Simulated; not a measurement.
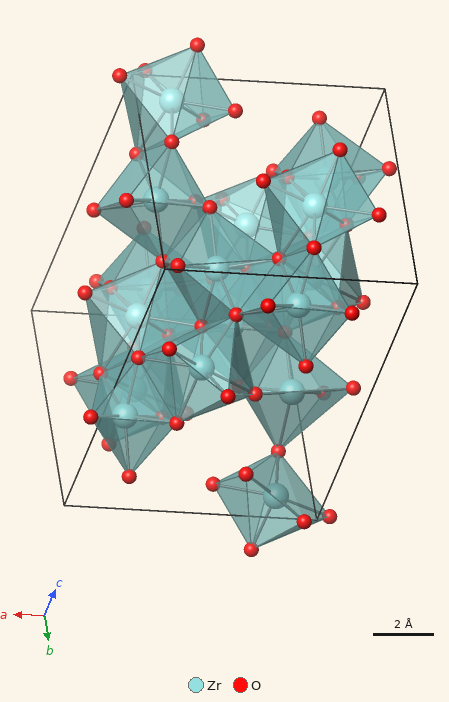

The structure as given in the input (polyhedral view of the cell of the calculation, seen at an oblique angle; polyhedra are completed across the faces of the cell).

**Geometry relaxation, with input and output: Zr16O31 (charge +1) (part 1 of 3)**

Zr16O31 (defect cell, 47 atoms in the cell, total charge +1), computed with DFT PBEsol, scalar-relativistic, plane waves, PAW, spin-polarised.

The structure derives from a Materials Project entry. It belongs to a series of runs on one base structure; here: O vacancy (site e), charge +1, atoms relaxed at the host's cell, started again with a moment of 3 μB.

### The input
```yaml
crystal:
  lattice:
    - [-4.2511893084, -5.2112696551, -5.2149190314]
    - [4.2511893084, -5.2112696551, 5.2149190314]
    - [-6.0052514653, 5.2112696551, 5.2296901088]
  atoms:
    - { symbol: Zr, position: [0.6579747321, 0.9154418005, 0.5351884124] }
    - { symbol: Zr, position: [0.6592686282, 0.4176621742, 0.0327793852] }
    - { symbol: Zr, position: [0.1615914514, 0.9191158583, 0.0255739399], spin: 0.6 }
    - { symbol: Zr, position: [0.1603526569, 0.4156954863, 0.5346049593] }
    - { symbol: Zr, position: [0.8571553093, 0.8751935732, 0.2864116013], spin: 0.6 }
    - { symbol: Zr, position: [0.869031126, 0.3758983561, 0.7870200187] }
    - { symbol: Zr, position: [0.3689675373, 0.8729600849, 0.7824217923] }
    - { symbol: Zr, position: [0.3693585042, 0.3712986294, 0.2845876807] }
    - { symbol: Zr, position: [0.1319967876, 0.1266309458, 0.7137608623] }
    - { symbol: Zr, position: [0.135224082, 0.6166407327, 0.2172618163], spin: 0.6 }
    - { symbol: Zr, position: [0.63230831, 0.1269483089, 0.2146664857] }
    - { symbol: Zr, position: [0.6326222695, 0.6257897431, 0.7163382252] }
    - { symbol: Zr, position: [0.3486319365, 0.0899475974, 0.4746285002], spin: 0.6 }
    - { symbol: Zr, position: [0.3392362318, 0.5835630463, 0.9662466919] }
    - { symbol: Zr, position: [0.840365893, 0.0830282954, 0.9667693914] }
    - { symbol: Zr, position: [0.841355782, 0.5831789378, 0.4682032528] }
    - { symbol: O, position: [0.3831673091, 0.3387184051, 0.8821379204] }
    - { symbol: O, position: [0.3749215376, 0.842111702, 0.3797644808], spin: 0.6 }
    - { symbol: O, position: [0.8840840515, 0.3395648399, 0.3841579062] }
    - { symbol: O, position: [0.8835119893, 0.8383192239, 0.8889211358] }
    - { symbol: O, position: [0.2965989339, 0.0025919138, 0.635687449] }
    - { symbol: O, position: [0.2940971517, 0.4946846882, 0.1316975747] }
    - { symbol: O, position: [0.7973944947, 0.0021585381, 0.1372550704] }
    - { symbol: O, position: [0.7988917769, 0.5038814129, 0.6368063713] }
    - { symbol: O, position: [0.0946891516, 0.3817987468, 0.7338675363] }
    - { symbol: O, position: [0.5960973508, 0.8809540816, 0.7335877575] }
    - { symbol: O, position: [0.5979198783, 0.3816585046, 0.2352510891] }
    - { symbol: O, position: [0.8937422652, 0.8611346592, 0.5170462682] }
    - { symbol: O, position: [0.8967366767, 0.3601727083, 0.0166089363] }
    - { symbol: O, position: [0.397071854, 0.8608878511, 0.0128466442] }
    - { symbol: O, position: [0.3998670711, 0.3622180546, 0.5179332837] }
    - { symbol: O, position: [0.1021215834, 0.1328344155, 0.4773063254] }
    - { symbol: O, position: [0.103901475, 0.646630223, 0.9934668528] }
    - { symbol: O, position: [0.6034541827, 0.1388469515, 0.9841129348] }
    - { symbol: O, position: [0.6012959065, 0.6380591656, 0.4835728163] }
    - { symbol: O, position: [0.9043371608, 0.1185089945, 0.7657408586] }
    - { symbol: O, position: [0.9122540192, 0.634002424, 0.2624431049] }
    - { symbol: O, position: [0.4002922921, 0.114433437, 0.2640829994] }
    - { symbol: O, position: [0.4046186226, 0.6183641806, 0.765445951] }
    - { symbol: O, position: [0.6990690591, 0.9971205389, 0.364483932] }
    - { symbol: O, position: [0.7032673783, 0.497152356, 0.8642222269] }
    - { symbol: O, position: [0.2039105995, 0.9987104762, 0.8620402182] }
    - { symbol: O, position: [0.2061397714, 0.4944618146, 0.3654504778] }
    - { symbol: O, position: [0.6124485651, 0.6588839395, 0.115542681] }
    - { symbol: O, position: [0.6190442902, 0.1621487881, 0.6183688743] }
    - { symbol: O, position: [0.1176787675, 0.6609905829, 0.6127488396] }
    - { symbol: O, position: [0.1164910817, 0.1576968568, 0.1164623097] }
  host:
    lattice:
      - [5.1282203869, 0.0, -0.0073855387]
      - [0.0, 5.2112696551, 0.0]
      - [-0.8770310784, 0.0, 5.2223045701]
    atoms:
      - { symbol: Zr, position: [0.7228105562, 0.9567594714, 0.7906139649] }
      - { symbol: Zr, position: [0.7228105562, 0.5432405286, 0.2906139649] }
      - { symbol: Zr, position: [0.2771894438, 0.4567594714, 0.7093860351] }
      - { symbol: Zr, position: [0.2771894438, 0.0432405286, 0.2093860351] }
      - { symbol: O, position: [0.0700315844, 0.1634255222, 0.8412436011] }
      - { symbol: O, position: [0.0700315844, 0.3365744778, 0.3412436011] }
      - { symbol: O, position: [0.5513872818, 0.2577276877, 0.0203395978] }
      - { symbol: O, position: [0.4486127182, 0.7577276877, 0.4796604022] }
      - { symbol: O, position: [0.5513872818, 0.2422723123, 0.5203395978] }
      - { symbol: O, position: [0.4486127182, 0.7422723123, 0.9796604022] }
      - { symbol: O, position: [0.9299684156, 0.6634255222, 0.6587563989] }
      - { symbol: O, position: [0.9299684156, 0.8365744778, 0.1587563989] }
total_charge: 1
basis:
  ecutwfc: 420
  xc_grid: 2
kpoints:
  mp_grid: { grid: [2, 2, 2], shift: [0.5, 0.5, 0.5] }
hamiltonian:
  xc: pbesol
scf:
  occupations: { method: gaussian, width: 0.01 }
output:
  forces: true
  stress: false
  eigenvalues: true
  populations: true
  charged_corrections:
    defect_position: [0.09544252, 0.88130596, 0.23447616]
    epsilon: [[23.2166, 0.0, 1.1987], [0.0, 21.3868, 0.0], [1.1987, 0.0, 17.0429]]
  write_density: true
  write_potential: true
  elf: true
  volumetric_format: npy
magnetization:
  spin_polarized: true
relax:
  adjacent_minimum: "off"
  f_tol: 0.025
  max_steps: 45
```

Machine: 4 threads of Arm Neoverse V2, 24 GiB of memory available, shared host.

Command:
```bash
dft run input.yaml --threads 4 --pin off --max-ram 10240MiB --backend cpu --events-out ev --progress --plain --runs-dir out
```

### Log
```
Engine: dft, aarch64-unknown-linux-gnu
Pseudopotentials: kind: paw
Pseudopotential: Zr, paw, valence charge 12, recommended cutoff 420 eV (normal), Zr.paw
Pseudopotential: O, paw, valence charge 6, recommended cutoff 420 eV (normal), O.paw
Functional definition: PBEsol
  exchange = pbesol_x
  correlation = pbesol_c
Crystal: 47 atoms, lattice volume = 558.120 Å³
Basis set: ecut = 420 eV, 10901 PW (Γ), exchange–correlation on 120×120×128 points (8 copies of the dense FFT grid, shifted against one another)
Bands: 237, of which v1, the nominal top of the filled ones, is band 189 counted from 1 (188 counted from 0)
Symmetry: 1 space group operations
Space group: P1 (ITA 1), of the structure as read, at distance tolerance 8.2e-5 Å
Magnetic group: BNS 1.1 (UNI 1), of the structure as read, at distance tolerance 8.2e-5 Å
k-points: 4 of 8 (time reversal used)
Non-local potential: Zr, projectors of the file, l = 0: 3, l = 1: 2, l = 2: 2, l = 3: 2
Non-local potential: O, projectors of the file, l = 0: 2, l = 1: 2, l = 2: 1
PAW form: soft (Blöchl's): semilocal exchange-correlation on the pseudo side does not see the compensation charge
PAW frozen core: Zr, regenerated for the run's functional, and the local potential with it (the file was generated under x = pbe(κ = 0.804, μ = 0.2195149727645171), c = pbe(β = 0.06672455060314922))
PAW frozen core: O, regenerated for the run's functional, and the local potential with it (the file was generated under x = pbe(κ = 0.804, μ = 0.2195149727645171), c = pbe(β = 0.06672455060314922))
PAW one-centre angular grid: Zr, 590 points (default); XC on 64 Gauss nodes
PAW one-centre angular grid: O, 110 points (default); XC on 64 Gauss nodes
Initial density: superposition of atomic densities (chi_scale 0.1, normalization cell, long waves kept (reshape's long-wave potential 0.13 eV rms))
Starting moments: Σ|m| = 3 μB on 5 of 47 sites
Initial wavefunctions: pseudopotential atomic-orbital guess
Functional: x = pbesol(κ = 0.804, μ = 0.12345679012345678), c = pbesol(β = 0.046)
SCF iter   1: F=—  HF=-83541.806892 eV  |F-HF|=—  |Δ(HF+E_count)|=         —  Δρ=2.82e-2 (↑2.77e-2 ↓2.82e-2)  dr2=1.59e1  dr2_m=2.85e-1  M=1.000 μB ∫|m|=1.424 μB  β_m=0.30  ethr=3.10e-3  ⟨swp⟩=4.0  Hψ=6752  notcnv=0  defer=192
Mixer restart at iter 1: flushing history
preconditioner: auto → Resta (q_TF=auto, 2.556 Å⁻¹)  ε∞=4.0  [insulator: Δε(μ)=0.391 eV  Ē_g=16.831 eV  σ=0.010 eV  W_gap=1.00  n_scr=160 (ndim 8)  ℏωp=29.2 eV  f_vac=0.000  D(μ)=0.00/eV (n_scr^D=0)  ε∞_Penn≈4.0]
spin=Collinear: Resta preconditioning applied to the charge; magnetization (m = ρ↑ − ρ↓) channel mixes plain (no charge-response kernel on spin).
SCF iter   2: F=—  HF=-83540.407962 eV  |F-HF|=—  |Δ(HF+E_count)|=    1.40e0  Δρ=2.10e-2 (↑1.97e-2 ↓2.10e-2)  dr2=8.03e0  dr2_m=1.69e-1  M=1.000 μB ∫|m|=1.317 μB  β_m=0.62  ethr=3.10e-3  ⟨swp⟩=2.0  Hψ=2227  notcnv=0  defer=348
SCF iter   3: F=—  HF=-83540.954528 eV  |F-HF|=—  |Δ(HF+E_count)|=   5.47e-1  Δρ=6.87e-3 (↑6.87e-3 ↓5.93e-3)  dr2=1.00e0  dr2_m=1.06e-2  M=1.000 μB ∫|m|=1.090 μB  β_m=0.61  ethr=2.13e-3  ⟨swp⟩=2.0  Hψ=2727  notcnv=0  defer=348
SCF iter   4: F=—  HF=-83540.843454 eV  |F-HF|=—  |Δ(HF+E_count)|=   1.11e-1  Δρ=2.51e-3 (↑2.51e-3 ↓2.39e-3)  dr2=9.32e-2  dr2_m=1.01e-3  M=1.000 μB ∫|m|=1.043 μB  β_m=0.74  ethr=2.66e-4  ⟨swp⟩=2.6  Hψ=3107  notcnv=0  defer=340
SCF iter   5: F=—  HF=-83540.893030 eV  |F-HF|=—  |Δ(HF+E_count)|=         —  Δρ=1.20e-3 (↑1.18e-3 ↓1.20e-3)  dr2=2.97e-2  dr2_m=7.82e-5  M=1.000 μB ∫|m|=1.031 μB  β_m=0.74  ethr=2.47e-5  ⟨swp⟩=2.5  Hψ=2891  notcnv=0  defer=340
Mixer restart at iter 5: flushing history
SCF iter   6: F=—  HF=-83540.893600 eV  |F-HF|=—  |Δ(HF+E_count)|=   5.70e-4  Δρ=9.44e-4 (↑9.44e-4 ↓9.37e-4)  dr2=1.76e-2  dr2_m=1.70e-5  M=1.000 μB ∫|m|=1.030 μB  β_m=0.63  ethr=7.87e-6  ⟨swp⟩=2.0  Hψ=2940  notcnv=0  defer=340
SCF iter   7: F=—  HF=-83540.893344 eV  |F-HF|=—  |Δ(HF+E_count)|=   2.56e-4  Δρ=2.85e-4 (↑2.85e-4 ↓2.72e-4)  dr2=2.32e-3  dr2_m=9.35e-6  M=1.000 μB ∫|m|=1.029 μB  β_m=0.81  ethr=4.68e-6  ⟨swp⟩=2.0  Hψ=2816  notcnv=0  defer=340
SCF iter   8: F=—  HF=-83540.895001 eV  |F-HF|=—  |Δ(HF+E_count)|=   1.66e-3  Δρ=2.47e-4 (↑2.47e-4 ↓2.47e-4)  dr2=1.09e-3  dr2_m=1.63e-7  M=1.000 μB ∫|m|=1.029 μB  β_m=0.65  ethr=6.17e-7  ⟨swp⟩=2.0  Hψ=2940  notcnv=0  defer=340
SCF iter   9: F=—  HF=-83540.895114 eV  |F-HF|=—  |Δ(HF+E_count)|=   1.13e-4  Δρ=3.83e-5 (↑3.83e-5 ↓3.17e-5)  dr2=1.88e-5  dr2_m=2.72e-7  M=1.000 μB ∫|m|=1.028 μB  β_m=0.82  ethr=2.89e-7  ⟨swp⟩=2.0  Hψ=2798  notcnv=0  defer=340
SCF iter  10: F=—  HF=-83540.895149 eV  |F-HF|=—  |Δ(HF+E_count)|=   3.52e-5  Δρ=2.02e-5 (↑1.86e-5 ↓2.02e-5)  dr2=7.03e-6  dr2_m=2.57e-8  M=1.000 μB ∫|m|=1.029 μB  β_m=0.70  ethr=5.00e-9  ⟨swp⟩=2.0  Hψ=2892  notcnv=0  defer=340
SCF iter  11: F=-83540.895148 eV  HF=-83540.895149 eV  |F-HF|=7.57e-8  |Δ(HF+E_count)|=   2.84e-7  Δρ=5.60e-6 (↑5.60e-6 ↓4.62e-6)  dr2=5.18e-7  dr2_m=7.36e-9  M=1.000 μB ∫|m|=1.029 μB  ethr=1.86e-9  ⟨swp⟩=15.8  Hψ=15695  notcnv=0
SCF 1 converged in 11 iterations: F = -83540.895148 eV  dr2 = 5.18e-7
  greatest PAW one-centre occupation: 0.996 electrons in one spin orbital (limit 2), on the Zr atom at site 12 (counted from 0), in its partial waves of l = 0
relax step   1: F+E_penalty+E_count = -83540.89514850 eV  Δ(F+E_penalty+E_count) = +0.000e0 eV  max|allowed force component| = 1.120e-2 eV/Å  Δτ_max = 0.0000 Å  (11 SCF iters, dr2 threshold 1.56e-5 eV, accepted)
Initial density: handed on by an earlier stage of this run
Starting moments: Σ|m| = 3 μB on 5 of 47 sites; this step starts from the density that it was given
Initial wavefunctions: those handed on with the density
iter 1 solved again at ethr=1.09e-10 eV; its pass at ethr=3.10e-3 eV (dr2=4.11e-7 eV) is discarded
SCF iter   1: F=—  HF=-83540.895148 eV  |F-HF|=—  |Δ(HF+E_count)|=         —  Δρ=5.20e-6 (↑5.20e-6 ↓4.28e-6)  dr2=4.10e-7  dr2_m=7.98e-9  M=1.000 μB ∫|m|=1.029 μB  β_m=0.65  ethr=1.09e-10  ⟨swp⟩=1.0  Hψ=4432  notcnv=0
preconditioner: auto → Resta (q_TF=auto, 2.556 Å⁻¹)  ε∞=4.0  [insulator: Δε(μ)=0.899 eV  Ē_g=16.748 eV  σ=0.010 eV  W_gap=1.00  n_scr=160 (ndim 8)  ℏωp=29.2 eV  f_vac=0.022  D(μ)=0.00/eV (n_scr^D=0)  ε∞_Penn≈4.0]
spin=Collinear: Resta preconditioning applied to the charge; magnetization (m = ρ↑ − ρ↓) channel mixes plain (no charge-response kernel on spin).
SCF iter   2: F=—  HF=-83540.895149 eV  |F-HF|=—  |Δ(HF+E_count)|=   1.97e-7  Δρ=2.86e-6 (↑2.41e-6 ↓2.86e-6)  dr2=1.24e-7  dr2_m=2.06e-9  M=1.000 μB ∫|m|=1.029 μB  β_m=0.53  ethr=1.09e-10  ⟨swp⟩=2.0  Hψ=2856  notcnv=0
iter 3 did not close the SCF: its close was put off for a magnetic moment that had not settled (scf_convergence_deferred on its scf_iter line)
SCF iter   3: F=-83540.895149 eV  HF=-83540.895149 eV  |F-HF|=2.00e-8  |Δ(HF+E_count)|=   3.97e-8  Δρ=1.49e-6 (↑1.49e-6 ↓1.39e-6)  dr2=4.58e-8  dr2_m=7.81e-10  M=1.000 μB ∫|m|=1.029 μB  β_m=0.67  ethr=2.65e-11  ⟨swp⟩=5.0  Hψ=10102  notcnv=0
SCF iter   4: F=-83540.895149 eV  HF=-83540.895149 eV  |F-HF|=7.28e-10  |Δ(HF+E_count)|=   3.05e-8  Δρ=3.82e-7 (↑3.82e-7 ↓3.65e-7)  dr2=3.08e-9  dr2_m=1.99e-11  M=1.000 μB ∫|m|=1.029 μB  ethr=1.22e-11  ⟨swp⟩=5.0  Hψ=9715  notcnv=0
SCF 2 converged in 4 iterations: F = -83540.895149 eV  dr2 = 3.08e-9
relax step   2: F+E_penalty+E_count = -83540.89514871 eV  Δ(F+E_penalty+E_count) = -2.189e-7 eV  max|allowed force component| = 1.110e-2 eV/Å  Δτ_max = 0.0000 Å  (4 SCF iters, accepted)
```

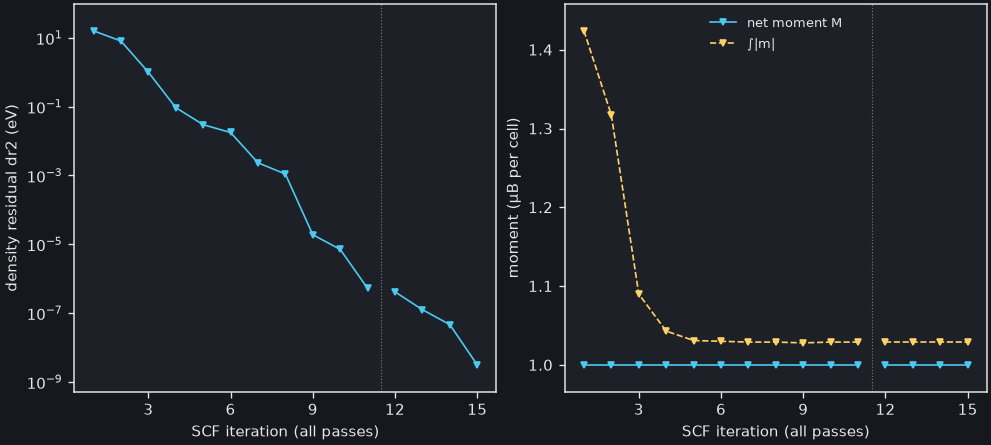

Convergence of the self-consistent field: density residual dr2 and magnetic moment against the SCF iteration. The dotted lines part the SCF passes of the relaxation: geometry steps, rejected trials and re-solves on a re-selected basis. The passes take 11 and 4 iterations. The net moment stays at 1.0 μB per cell.

```
SCF converged after 4 iterations
Magnetization: 1.0000 μB (189.0000 up, 188.0000 down)
Absolute magnetization: 1.0322 μB (∫|ρ↑−ρ↓|, with the PAW one-centre terms)
Spin contamination: 0.0019 ħ² per cell (⟨S²⟩ above its minimum at these occupations)
Per-site moments (μB) at R_I (Å): [(0.002946402730106632, 0.8491183680714719), (0.0015479959454063504, 0.8407406175433213), (0.021868750388815698, 0.8198585618169267), (0.00190422231040191, 0.8440581219739485), (0.04741555906532713, 0.8410604634816864), (0.0011315554933827446, 0.8460306703583942), (0.0003943125364466535, 0.8466873006924344), (0.0006912149802511149, 0.8510367628237958), (0.002634624047290064, 0.8459236376450354), (0.03664394151809839, 0.8312644239963645), (0.0015081131052971327, 0.8483608108815257), (0.0004658664305102694, 0.8483267026251925), (0.05539996422017176, 0.8315157724576172), (0.0009837559876829053, 0.8414595084242787), (0.0014862224721269516, 0.849209320621341), (0.0013559327987821856, 0.8385100970321728), (0.0006275215316055759, 0.8459236376450354), (0.02443462544994113, 0.8416859556686553), (-0.000121704756530706, 0.8483608108815257), (0.0008936369313399235, 0.8446847897550821), (-0.0020142807243055533, 0.8386068084542818), (0.00272177857425488, 0.848661986730535), (0.0021321081535989263, 0.8416741356154815), (0.0003631459163110142, 0.8385100970321728), (0.0009649105762332559, 0.8854250439302929), (1.679182730919734e-5, 0.8800928193097056), (0.0010544444916998463, 0.885074215000286), (-0.0005067672918752739, 0.8870769348248192), (0.0003725288325698838, 0.8835284413089003), (0.00018315587179699796, 0.8862013442703839), (0.0012436874961822802, 0.8746668614901342), (0.006768236322185235, 0.8966006213889705), (0.006233604032115763, 0.8838226629995211), (0.00031871897973166126, 0.8897153851866074), (0.0005582234624766064, 0.8828038301021361), (0.0027251678541697203, 0.8887146808978618), (0.011988636113347865, 0.8740739305835364), (0.00641144733891749, 0.8937572175423311), (7.825683932685967e-5, 0.8839323281901612), (0.008143321211325957, 0.8491183680714719), (9.788469397758826e-5, 0.8407406175433213), (0.008075886265733521, 0.8198585618169267), (0.0028382339876168103, 0.8312644239963645), (0.0006862325305898815, 0.8410604634816864), (0.013270053477357067, 0.8315157724576172), (3.2768483543444565e-5, 0.8455449620226215), (0.006735525031936011, 0.8505208379786243)]
Free energy (F): -83540.895149 eV
Harris-Foulkes:  -83540.895149 eV  (|F-HF|=7.28e-10)
Internal energy: -83540.895149 eV  (E = F + TS)
E sigma→0 (E₀):  -83540.895149 eV
Fermi energy:    12.901933 eV
--- Per-component energies (eV) ---
  E_band       = -1518.870961
  E_kinetic    = 10787.080116
  E_local      = -20387.344853  (includes V_loc(G=0)·N_el)
  E_nonlocal   = 2730.200857
  E_hartree    = 6854.846891
  E_xc         = -4850.313986
  E_vxc        = -5975.756931  (∫ρ·V_xc dr)
  E_paw        = -51103.167704  (= ΣΔE_a)
  E_vpaw       = -2382.820530  (= ΣTr[D̂ρ^β])
  E_aug_tail   = 0.076797  (compensation charges beyond the density's cutoff)
  E_ewald      = -27576.018720
  E_core_change = 3.745452  (= ΣΔE_core)
  E_smearing   = -0.000000  (= −TS)
  E_closure    = 0.000000  (closes the sum)
  E_deformation_potential = 20.287731  (in the stress; not in F)
  Σ components = -83540.895149   (vs F -83540.895149, Δ=0.00e0)
```

Run time: the PBEsol relaxation behind this (47 atoms in its input) took 2.7 min on 4 threads of Arm Neoverse V2. The machine was shared, and the program was a development build.
